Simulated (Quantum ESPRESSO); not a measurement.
## Geometry relaxation of SiC (part 2 of 4)

The same run, continued: SiC (P6₃mc, 4 atoms in the cell); Kohn-Sham DFT of a periodic cell, optB86b-vdW, GBRV 1.5 PBE, no spin polarisation (Quantum ESPRESSO 7.5); cutoff 612.26 eV, 10×10×5 k-mesh, fermi-dirac of 0.025 eV. The structure derives from an entry of the Crystallography Open Database. The geometry was changed: volume scaled by 1.15.

Geometry of the input (Å; fractional positions):
```
3.2227  0.0000  0.0000
-1.6113  2.7909  0.0000
0.0000  0.0000  5.2887
Si 0.6667  0.3333  0.5000
Si 0.3333  0.6667  0.0000
C  0.6667  0.3333  0.8850
C  0.3333  0.6667  0.3850
```

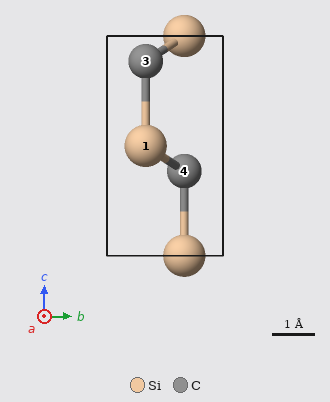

The structure as given in the input (ball-and-stick view of the cell of the calculation, along the a axis; atoms are numbered from 1 in the order of the input). An atom can appear more than once, as a periodic image.

### The program's output, continued
```
          k = 0.1000 0.2887 0.1219 (  1642 PWs)   bands (ev):

    -5.3585  -3.2150   1.5269   3.4778   4.2280   5.2191   6.5368   7.0796
    12.0282  13.2191  13.4625  14.8936  15.0910  16.1324

          k = 0.1000 0.2887 0.2437 (  1645 PWs)   bands (ev):

    -4.8684  -4.1029   2.5212   3.4259   4.5764   5.4767   5.9631   6.2210
    12.1135  12.7927  13.8542  14.8047  15.4779  15.8491

          k = 0.1000 0.4041 0.0000 (  1635 PWs)   bands (ev):

    -4.6836  -2.2127   0.8536   2.5239   3.2578   4.5010   6.2680   6.3543
    11.6260  12.4783  14.1429  14.6319  15.5909  17.2010

          k = 0.1000 0.4041 0.1219 (  1633 PWs)   bands (ev):

    -4.5242  -2.5925   0.9122   2.7417   3.3213   4.6107   6.0591   6.5906
    11.5322  12.2845  13.6311  14.6960  15.7654  16.5972

          k = 0.1000 0.4041 0.2437 (  1639 PWs)   bands (ev):

    -4.0615  -3.3572   1.2866   1.9693   4.6310   5.1226   5.4775   6.3384
    11.4469  12.2185  13.1377  14.2545  15.8589  16.7624

          k = 0.1000 0.5196 0.0000 (  1622 PWs)   bands (ev):

    -3.7860  -2.1931   0.5082   2.0661   3.0659   4.2220   5.3575   6.1173
    11.3445  11.9277  14.0788  14.8155  16.4053  17.0896

          k = 0.1000 0.5196 0.1219 (  1629 PWs)   bands (ev):

    -3.6445  -2.3102   0.2585   1.5880   3.6982   4.4656   5.7254   5.9994
    11.3966  11.6389  14.0647  14.4770  15.0338  17.3076

          k = 0.1000 0.5196 0.2437 (  1626 PWs)   bands (ev):

    -3.2488  -2.7168   0.2493   0.7838   4.4992   5.1537   5.4892   6.3568
    11.0946  11.7854  12.8701  13.4640  15.7102  17.3620

          k = 0.2000 0.3464 0.0000 (  1637 PWs)   bands (ev):

    -4.8123  -2.2574   1.0712   2.7662   3.2775   4.2737   5.8963   6.4913
    12.2758  13.5346  14.2544  14.2810  15.1068  16.4796

          k = 0.2000 0.3464 0.1219 (  1631 PWs)   bands (ev):

    -4.6513  -2.6676   1.2368   3.0714   3.4208   4.1315   5.6043   6.7435
    12.5737  12.7304  13.8761  14.4839  15.9127  15.9138

          k = 0.2000 0.3464 0.2437 (  1633 PWs)   bands (ev):

    -4.1826  -3.4639   1.6990   2.3893   4.3712   4.7682   5.1067   6.3619
    12.2219  12.7058  14.2304  14.8194  15.1969  15.6762

          k = 0.2000 0.4619 0.0000 (  1633 PWs)   bands (ev):

    -3.9178  -2.0403   0.8316   2.3730   3.0834   3.4001   5.2790   5.6369
    11.4468  13.4018  14.7952  15.2649  15.7200  16.9199

          k = 0.2000 0.4619 0.1219 (  1623 PWs)   bands (ev):

    -3.7714  -2.2383   0.6538   2.0462   3.2036   4.0149   4.9468   6.1415
    11.8294  13.2352  13.6305  14.9901  15.8906  16.3903

          k = 0.2000 0.4619 0.2437 (  1630 PWs)   bands (ev):

    -3.3562  -2.7678   0.7499   1.3074   3.5894   4.2293   5.4626   6.4534
    11.8801  12.5417  13.8965  14.1608  15.5692  16.2698

          k = 0.2000 0.5774 0.0000 (  1626 PWs)   bands (ev):

    -3.2792  -2.2857   0.8823   1.9410   2.7344   3.8123   5.0244   5.0782
    11.1366  13.2650  15.1551  15.2863  16.3798  16.8957

          k = 0.2000 0.5774 0.1219 (  1635 PWs)   bands (ev):

    -3.1559  -2.3028   0.5513   1.4507   2.8827   4.5240   4.7088   5.6594
    11.5381  13.3764  13.7880  14.6023  15.7421  17.3518

          k = 0.2000 0.5774 0.2437 (  1637 PWs)   bands (ev):

    -2.8307  -2.4699   0.3181   0.6942   3.3265   3.9977   5.8074   6.3802
    11.6918  12.5469  13.6911  13.7670  15.5091  16.4614

          k = 0.3000 0.5196 0.0000 (  1626 PWs)   bands (ev):

    -3.0794  -2.2973   1.2664   1.8201   2.2799   3.9693   4.5133   4.9013
    10.7449  15.1021  15.4028  15.7490  16.2517  16.2717

          k = 0.3000 0.5196 0.1219 (  1634 PWs)   bands (ev):

    -2.9655  -2.2934   0.8715   1.4750   2.2923   4.1424   4.7110   5.5370
    11.3931  13.7432  14.5087  15.0450  16.1881  17.0104

          k = 0.3000 0.5196 0.2437 (  1630 PWs)   bands (ev):

    -2.6758  -2.3894   0.5259   0.7986   2.7141   3.4024   5.9566   6.3611
    12.3012  12.4545  13.2525  14.5180  16.4199  16.7873

     the Fermi energy is     8.6570 ev

!    total energy              =     -42.29163965 Ry
     estimated scf accuracy    <          4.5E-11 Ry
     smearing contrib. (-TS)   =      -0.00000000 Ry
     internal energy E=F+TS    =     -42.29163965 Ry

     The total energy is F=E-TS. E is the sum of the following terms:
     one-electron contribution =       8.55858992 Ry
     hartree contribution      =       4.97340522 Ry
     xc contribution           =     -15.93663861 Ry
     ewald contribution        =     -39.88699618 Ry

     convergence has been achieved in   9 iterations

     Forces acting on atoms (cartesian axes, Ry/au):

     atom    1 type  1   force =     0.00000000   -0.00000000    0.02230090
     atom    2 type  1   force =    -0.00000000    0.00000000    0.02230090
     atom    3 type  2   force =     0.00000000   -0.00000000   -0.02230090
     atom    4 type  2   force =     0.00000000   -0.00000000   -0.02230090

     Total force =     0.044602     Total SCF correction =     0.000001

     BFGS Geometry Optimization
     Energy error            =      2.0E-03 Ry
     Gradient error          =      2.2E-02 Ry/Bohr

     number of scf cycles    =   1
     number of bfgs steps    =   0

     energy             new  =     -42.2916396480 Ry

     new trust radius        =       0.0223009035 bohr
     new conv_thr            =       0.0000000008 Ry

ATOMIC_POSITIONS (crystal)
Si               0.6666666667        0.3333333333        0.5022313702
Si               0.3333333333        0.6666666667        0.0022313702
C                0.6666666667        0.3333333333        0.8827686298
C                0.3333333333        0.6666666667        0.3827686298

     NEW-OLD atomic charge density approx. for the potential

     Self-consistent Calculation

     iteration #  1     ecut=    45.00 Ry     beta= 0.50
     Davidson diagonalization with overlap
     ethr =  1.00E-06,  avg # of iterations =  5.2

     total energy              =     -42.29315503 Ry
     estimated scf accuracy    <       0.00014877 Ry

     iteration #  2     ecut=    45.00 Ry     beta= 0.50
     Davidson diagonalization with overlap
     ethr =  9.30E-07,  avg # of iterations =  1.0

     total energy              =     -42.29316632 Ry
     estimated scf accuracy    <       0.00001322 Ry

     iteration #  3     ecut=    45.00 Ry     beta= 0.50
     Davidson diagonalization with overlap
     ethr =  8.26E-08,  avg # of iterations =  2.0

     total energy              =     -42.29316903 Ry
     estimated scf accuracy    <       0.00000076 Ry

     iteration #  4     ecut=    45.00 Ry     beta= 0.50
     Davidson diagonalization with overlap
     ethr =  4.74E-09,  avg # of iterations =  3.8

     total energy              =     -42.29316923 Ry
     estimated scf accuracy    <       0.00000002 Ry

     iteration #  5     ecut=    45.00 Ry     beta= 0.50
     Davidson diagonalization with overlap
     ethr =  1.37E-10,  avg # of iterations =  2.8

     End of self-consistent calculation

          k = 0.0000 0.0000 0.0000 (  1665 PWs)   bands (ev):

    -6.5827  -3.5480   0.0661   6.6135   6.6135   7.8288   7.8288   7.9290
    11.5609  12.5880  13.7969  13.7969  14.5291  15.8832

          k = 0.0000 0.0000 0.1219 (  1647 PWs)   bands (ev):

    -6.4091  -4.1199   0.9303   6.7130   6.7130   6.8945   7.6926   7.6926
    11.7331  13.2938  13.8973  13.8973  14.2104  15.5371

          k = 0.0000 0.0000 0.2437 (  1660 PWs)   bands (ev):

    -5.8979  -5.0888   2.7499   4.8714   6.9875   6.9875   7.3594   7.3594
    12.2364  12.9970  14.2444  14.2444  14.8471  14.8471

          k = 0.0000 0.1155 0.0000 (  1667 PWs)   bands (ev):

    -6.4278  -3.4146   0.1996   5.7202   6.3590   7.1618   7.7219   7.8101
    12.1321  12.9230  13.6076  14.1146  14.7033  15.6666

          k = 0.0000 0.1155 0.1219 (  1649 PWs)   bands (ev):

    -6.2549  -3.9796   1.0463   5.8472   6.4667   6.5611   7.3568   7.5621
    12.2575  13.2069  13.9595  14.2449  14.4207  15.2415

          k = 0.0000 0.1155 0.2437 (  1637 PWs)   bands (ev):

    -5.7458  -4.9411   2.8180   4.8275   6.2199   6.7559   6.7664   7.1805
    12.6748  13.3166  13.8210  14.4674  14.6454  15.4241

          k = 0.0000 0.2309 0.0000 (  1657 PWs)   bands (ev):

    -5.9699  -3.0331   0.5667   4.0152   5.7185   5.8231   7.4056   7.4160
    11.8541  13.4824  13.9778  14.5024  14.7179  16.1797

          k = 0.0000 0.2309 0.1219 (  1650 PWs)   bands (ev):

    -5.7993  -3.5734   1.3312   4.2123   5.2608   5.9431   7.1047   7.2174
    11.7735  13.3533  13.7739  14.9222  14.9653  15.7387

          k = 0.0000 0.2309 0.2437 (  1641 PWs)   bands (ev):

    -5.2978  -4.5082   2.8320   4.2130   4.8859   6.0175   6.2809   6.7594
    12.0354  12.8113  14.1033  14.9687  15.5743  15.8506

          k = 0.0000 0.3464 0.0000 (  1643 PWs)   bands (ev):

    -5.2365  -2.4922   0.9117   2.5791   4.1139   5.3047   6.6532   7.0505
    11.1259  12.8958  13.8011  14.8768  15.2850  16.6855

          k = 0.0000 0.3464 0.1219 (  1637 PWs)   bands (ev):

    -5.0710  -2.9672   1.2900   3.0719   3.6677   5.4326   6.7409   6.8250
    11.0747  12.3197  13.6358  15.3028  15.4056  16.5777

          k = 0.0000 0.3464 0.2437 (  1643 PWs)   bands (ev):

    -4.5866  -3.8332   1.9629   2.7567   4.4971   5.7949   6.0311   6.3157
    11.2057  12.0012  13.3546  14.5993  16.3276  17.0833

          k = 0.0000 0.4619 0.0000 (  1626 PWs)   bands (ev):

    -4.3172  -2.1372   0.5165   2.4866   2.7809   4.9535   5.6867   6.7779
    10.6172  12.2236  13.7770  14.7207  15.8320  17.1810

          k = 0.0000 0.4619 0.1219 (  1633 PWs)   bands (ev):

    -4.1633  -2.4150   0.4183   2.1251   3.4168   5.0854   6.1103   6.5382
    10.7154  11.4813  13.7101  15.0254  15.2357  16.7062

          k = 0.0000 0.4619 0.2437 (  1638 PWs)   bands (ev):

    -3.7205  -3.0663   0.6444   1.2901   4.9046   5.4602   6.0023   6.1364
    10.7361  11.3397  12.7397  13.5956  16.5362  17.6459

          k = 0.0000-0.5774 0.0000 (  1606 PWs)   bands (ev):

    -3.6886  -2.3166   0.4537   1.8631   3.0588   4.8309   5.1019   6.6792
    10.4350  12.0131  13.7180  14.6356  16.6681  16.7036

          k = 0.0000-0.5774 0.1219 (  1620 PWs)   bands (ev):

    -3.5514  -2.3823   0.1430   1.3561   3.8040   4.9640   5.6704   6.4351
    10.6248  11.1761  13.8783  14.7409  15.1726  16.5179

          k = 0.0000-0.5774 0.2437 (  1628 PWs)   bands (ev):

    -3.1730  -2.6917   0.0375   0.5377   5.1924   5.3426   5.8912   6.1181
    10.6447  11.0044  12.7948  12.9147  16.5454  17.6895

          k = 0.1000 0.1732 0.0000 (  1647 PWs)   bands (ev):

    -6.1212  -3.1565   0.4520   4.6121   5.6182   6.3983   7.3691   7.5652
    12.7178  13.0932  13.4763  14.5056  14.8987  15.5611

          k = 0.1000 0.1732 0.1219 (  1656 PWs)   bands (ev):

    -5.9498  -3.7060   1.2516   4.7829   5.5393   6.0862   7.1740   7.2179
    12.7385  12.8168  14.1064  14.5406  14.7030  15.3158

          k = 0.1000 0.1732 0.2437 (  1640 PWs)   bands (ev):

    -5.4456  -4.6505   2.8768   4.5172   5.3011   6.0782   6.3877   6.7281
    12.9061  13.0497  14.1044  14.1310  15.2223  15.5576

          k = 0.1000 0.2887 0.0000 (  1646 PWs)   bands (ev):

    -5.5236  -2.6876   0.8546   3.1869   4.5382   5.3212   6.8512   7.0217
    12.2001  13.3879  13.8893  14.3302  14.9048  16.3321

          k = 0.1000 0.2887 0.1219 (  1642 PWs)   bands (ev):

    -5.3558  -3.1944   1.4552   3.5076   4.2581   5.2534   6.5935   6.9993
    12.0201  13.2594  13.4422  14.9111  15.0931  16.1337

          k = 0.1000 0.2887 0.2437 (  1645 PWs)   bands (ev):

    -4.8637  -4.0935   2.4878   3.4260   4.5764   5.5078   5.9835   6.2167
    12.1053  12.7924  13.8842  14.8341  15.4915  15.8480

          k = 0.1000 0.4041 0.0000 (  1635 PWs)   bands (ev):

    -4.6831  -2.1926   0.8332   2.4985   3.3090   4.5346   6.1651   6.4228
    11.6338  12.4190  14.1824  14.6199  15.5738  17.1972

          k = 0.1000 0.4041 0.1219 (  1633 PWs)   bands (ev):

    -4.5233  -2.5789   0.9037   2.7674   3.2984   4.6430   6.1079   6.5161
    11.5182  12.2914  13.6461  14.6788  15.7692  16.6019

          k = 0.1000 0.4041 0.2437 (  1639 PWs)   bands (ev):

    -4.0591  -3.3512   1.2918   1.9862   4.6119   5.1357   5.5126   6.2867
    11.4357  12.2097  13.1939  14.2953  15.8016  16.7551

          k = 0.1000 0.5196 0.0000 (  1622 PWs)   bands (ev):

    -3.7882  -2.1913   0.5442   2.1185   2.9981   4.2521   5.2670   6.1865
    11.3679  11.8480  14.1069  14.7793  16.4223  17.1050

          k = 0.1000 0.5196 0.1219 (  1629 PWs)   bands (ev):

    -3.6466  -2.3092   0.2837   1.6262   3.6504   4.4852   5.7091   5.9971
    11.3771  11.6401  14.0661  14.4783  15.0533  17.2708

          k = 0.1000 0.5196 0.2437 (  1626 PWs)   bands (ev):

    -3.2505  -2.7175   0.2700   0.8087   4.5123   5.1856   5.4558   6.2956
    11.0811  11.7791  12.9274  13.5188  15.6468  17.3156

          k = 0.2000 0.3464 0.0000 (  1637 PWs)   bands (ev):

    -4.8115  -2.2341   1.0221   2.7709   3.3112   4.3201   5.9646   6.3852
    12.1760  13.5354  14.2872  14.3409  15.1411  16.5229

          k = 0.2000 0.3464 0.1219 (  1631 PWs)   bands (ev):

    -4.6500  -2.6524   1.2099   3.1002   3.4098   4.1627   5.6632   6.6583
    12.4997  12.7371  13.9211  14.5084  15.9052  15.9689

          k = 0.2000 0.3464 0.2437 (  1633 PWs)   bands (ev):

    -4.1797  -3.4572   1.6954   2.4015   4.4037   4.7602   5.1268   6.3059
    12.2266  12.6881  14.2564  14.8035  15.2268  15.7194

          k = 0.2000 0.4619 0.0000 (  1633 PWs)   bands (ev):

    -3.9193  -2.0354   0.8530   2.4057   3.0661   3.4099   5.3470   5.5431
    11.3440  13.4261  14.8313  15.3189  15.7269  16.9456

          k = 0.2000 0.4619 0.1219 (  1623 PWs)   bands (ev):

    -3.7728  -2.2348   0.6688   2.0788   3.2219   3.9788   5.0024   6.0634
    11.7524  13.2368  13.6719  15.0165  15.9251  16.4123

          k = 0.2000 0.4619 0.2437 (  1630 PWs)   bands (ev):

    -3.3569  -2.7669   0.7646   1.3278   3.6182   4.2681   5.4150   6.3870
    11.8838  12.5368  13.9156  14.1677  15.5748  16.2658

          k = 0.2000 0.5774 0.0000 (  1626 PWs)   bands (ev):

    -3.2831  -2.2884   0.9240   1.9947   2.7385   3.7639   4.9389   5.1447
    11.0343  13.2930  15.1709  15.3378  16.4267  16.9251

          k = 0.2000 0.5774 0.1219 (  1635 PWs)   bands (ev):

    -3.1600  -2.3062   0.5812   1.4882   2.8990   4.4746   4.7607   5.5902
    11.4598  13.4004  13.7974  14.6325  15.7964  17.3574

          k = 0.2000 0.5774 0.2437 (  1637 PWs)   bands (ev):

    -2.8350  -2.4743   0.3416   0.7198   3.3537   4.0362   5.7505   6.3129
    11.6895  12.5569  13.6815  13.8030  15.5184  16.4253

          k = 0.3000 0.5196 0.0000 (  1626 PWs)   bands (ev):

    -3.0836  -2.3018   1.3091   1.8582   2.3170   3.8998   4.5815   4.8171
    10.6436  15.1191  15.4436  15.7944  16.2967  16.3223

          k = 0.3000 0.5196 0.1219 (  1634 PWs)   bands (ev):

    -2.9700  -2.2984   0.9015   1.5089   2.3189   4.1973   4.6536   5.4655
    11.3050  13.7723  14.5462  15.0577  16.2027  17.0507

          k = 0.3000 0.5196 0.2437 (  1630 PWs)   bands (ev):

    -2.6809  -2.3950   0.5490   0.8226   2.7450   3.4431   5.8954   6.2925
    12.3349  12.4478  13.2287  14.4961  16.4336  16.8000

     the Fermi energy is     8.6499 ev

!    total energy              =     -42.29316925 Ry
     estimated scf accuracy    <          4.0E-10 Ry
     smearing contrib. (-TS)   =      -0.00000000 Ry
     internal energy E=F+TS    =     -42.29316925 Ry

     The total energy is F=E-TS. E is the sum of the following terms:
     one-electron contribution =       8.57316891 Ry
     hartree contribution      =       4.96656017 Ry
     xc contribution           =     -15.93533733 Ry
     ewald contribution        =     -39.89756100 Ry

     convergence has been achieved in   5 iterations

     Forces acting on atoms (cartesian axes, Ry/au):

     atom    1 type  1   force =    -0.00000000   -0.00000000    0.01181266
     atom    2 type  1   force =     0.00000000    0.00000000    0.01181266
     atom    3 type  2   force =     0.00000000    0.00000000   -0.01181266
     atom    4 type  2   force =     0.00000000    0.00000000   -0.01181266

     Total force =     0.023625     Total SCF correction =     0.000017
     Energy error            =      1.5E-03 Ry
     Gradient error          =      1.2E-02 Ry/Bohr

     number of scf cycles    =   2
     number of bfgs steps    =   1

     energy             old  =     -42.2916396480 Ry
     energy             new  =     -42.2931692472 Ry

     CASE: energy            _new < energy            _old

     new trust radius        =       0.0245309938 bohr
     new conv_thr            =       0.0000000002 Ry

ATOMIC_POSITIONS (crystal)
Si               0.6666666667        0.3333333333        0.5046858775
Si               0.3333333333        0.6666666667        0.0046858775
C                0.6666666667        0.3333333333        0.8803141225
C                0.3333333333        0.6666666667        0.3803141225

     NEW-OLD atomic charge density approx. for the potential

     Self-consistent Calculation

     iteration #  1     ecut=    45.00 Ry     beta= 0.50
     Davidson diagonalization with overlap
     ethr =  1.00E-06,  avg # of iterations =  6.0

     total energy              =     -42.29369378 Ry
     estimated scf accuracy    <       0.00018869 Ry

     iteration #  2     ecut=    45.00 Ry     beta= 0.50
     Davidson diagonalization with overlap
     ethr =  1.18E-06,  avg # of iterations =  1.0

     total energy              =     -42.29370777 Ry
     estimated scf accuracy    <       0.00001620 Ry

     iteration #  3     ecut=    45.00 Ry     beta= 0.50
     Davidson diagonalization with overlap
     ethr =  1.01E-07,  avg # of iterations =  2.0

     total energy              =     -42.29371111 Ry
     estimated scf accuracy    <       0.00000091 Ry

     iteration #  4     ecut=    45.00 Ry     beta= 0.50
     Davidson diagonalization with overlap
     ethr =  5.68E-09,  avg # of iterations =  3.9

     total energy              =     -42.29371135 Ry
     estimated scf accuracy    <          7.9E-09 Ry

     iteration #  5     ecut=    45.00 Ry     beta= 0.50
     Davidson diagonalization with overlap
     ethr =  4.96E-11,  avg # of iterations =  3.5

     total energy              =     -42.29371136 Ry
     estimated scf accuracy    <          3.8E-10 Ry

     iteration #  6     ecut=    45.00 Ry     beta= 0.50
     Davidson diagonalization with overlap
     ethr =  2.40E-12,  avg # of iterations =  2.6

     End of self-consistent calculation

          k = 0.0000 0.0000 0.0000 (  1665 PWs)   bands (ev):

    -6.5800  -3.5046  -0.0350   6.6579   6.6579   7.7871   7.8966   7.8966
    11.5989  12.5922  13.7915  13.7915  14.5845  15.9331

          k = 0.0000 0.0000 0.1219 (  1647 PWs)   bands (ev):

    -6.4057  -4.0940   0.8443   6.7588   6.7588   6.7794   7.7570   7.7570
    11.7717  13.2785  13.8948  13.8948  14.2599  15.5751

          k = 0.0000 0.0000 0.2437 (  1660 PWs)   bands (ev):

    -5.8920  -5.0771   2.6701   4.7818   7.0376   7.0376   7.4164   7.4164
    12.2759  13.0336  14.2505  14.2505  14.8668  14.8668

          k = 0.0000 0.1155 0.0000 (  1667 PWs)   bands (ev):

    -6.4253  -3.3720   0.0975   5.7631   6.4017   7.2234   7.6719   7.7929
    12.1690  12.9384  13.5995  14.0900  14.7656  15.6984
```

Time and hardware: the optB86b-vdW relaxation behind this (4 atoms in its input) took 1.8 min on one thread of Arm Neoverse V1. Launch command: `OMP_NUM_THREADS=1 pw.x -in pw.in > pw.out`. The host was shared, so the time is rough.
